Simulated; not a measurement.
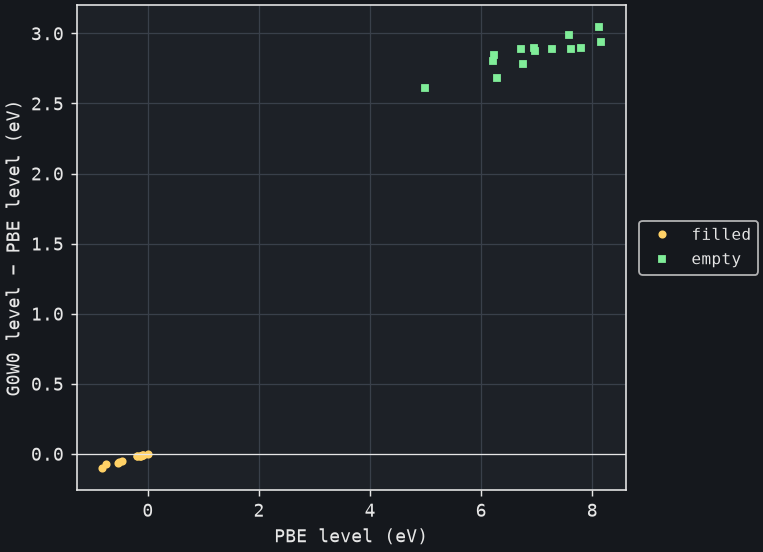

Change of each level from PBE to G0W0 against its PBE energy, both sets counted from their own valence top.

System: CsCl-type RbCl, space group Pm-3m, 2 atoms in the cell, relaxed with r2SCAN; cubic a = 3.932 Å. Starting point: PBE, built-in PAW set, no spin polarisation, no spin-orbit coupling, 4×4×4 k mesh, 420 eV cutoff, fixed occupations. Many-body step: G0W0 with empty bands 450, screening cutoff 220 eV and frequency treatment contour deformation.

Question: What does G0W0 do to the gap?

Answer: Over the k points that were corrected, the smallest gap goes from 4.98 eV in PBE (M to Γ) to 7.59 eV in G0W0 (M to Γ), a change of +2.61 eV (+52 %).

Question: Is the correction a rigid shift of the empty levels?

Answer: Counted from the valence top, the lowest empty level moves by +2.61 eV at Γ, +2.80 eV at M and +2.99 eV at X; over the 7 points that were corrected the shifts run from +2.61 to +2.99 eV: a spread of 0.38 eV on a mean of 2.81 eV, so one scissor shift describes this level only roughly.

Question: What are the quasiparticle weights at the band edges?

Answer: The quasiparticle weight (renormalisation factor) lies between 0.79 and 0.86 for the top filled and first empty levels.

| k point | PBE direct gap (eV) | G0W0 direct gap (eV) |
| --- | --- | --- |
| Γ | 5.07 | 7.69 |
| M | 6.21 | 9.01 |
| X | 7.78 | 10.79 |

The usual form of RbCl is rocksalt. Bands, cutoffs and mesh are finite, so these values aren't at the basis limit.

Cost: the run behind this (2 atoms in its input) needed 99 s of wall time on 2 threads (processor not recorded). Launch command: `dft run input.yaml --threads 2 --pin off --max-ram 2211MiB --backend cpu --events-out ev --progress --plain --runs-dir out`. The program was a development build.
